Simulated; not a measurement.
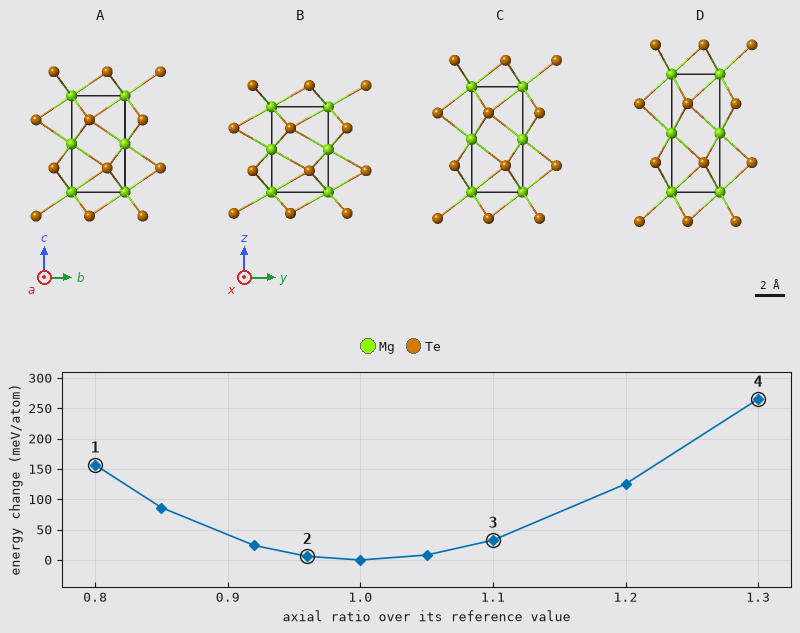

Energy scan for a crystal of MgTe (P6_3/mmc), in which the ratio of the cell's length along z to its lengths across, counted as 1 for the reference, is changed at fixed volume (a c/a path), with the atoms kept at their fractional coordinates. x, y and z are the Cartesian axes of the input. The frames are shuffled; the numbered points of the plot belong to them. Style: ball-and-stick. Shown: the cell of the calculation, along the a axis.

The calculation used DFT PBEsol, scalar-relativistic, plane waves, PAW. (plane-wave cutoff 420 eV; k-point mesh 9 × 9 × 6; occupations gaussian; smearing width 0.05 eV; no spin polarisation). Energies (free energies at the smearing named) are counted from the cell as listed in its source, which wasn't relaxed.

Which frame belongs to which numbered point?

Point 1 is frame B (the relative ratio 0.80, 156.6 meV/atom); 2 is frame A (the relative ratio 0.96, 6.0 meV/atom); 3 is frame C (the relative ratio 1.10, 32.6 meV/atom); 4 is frame D (the relative ratio 1.30, 265.2 meV/atom). The lowest computed point lies at the relative ratio 1.00 (0.0 meV/atom). The end points stand at 156.6 meV/atom (0.80) and 265.2 meV/atom (1.30). The unrelaxed reference is under a pressure of −1.1 GPa. The distortion keeps the space group P6_3/mmc. At the relative ratio 1.30 the cell of the drawing goes a 4.214 → 3.861 Å, b 4.214 → 3.861 Å, c 6.862 → 8.174 Å. The band gap on the mesh, 0.84 eV in the reference, closes at 1.20, 1.30.

Run times: 9 of the runs behind this (PBEsol single point; inputs of 4 atoms) needed 15 to 17 s of wall time each (median 16 s), on one thread (processor not recorded). The program was a development build.
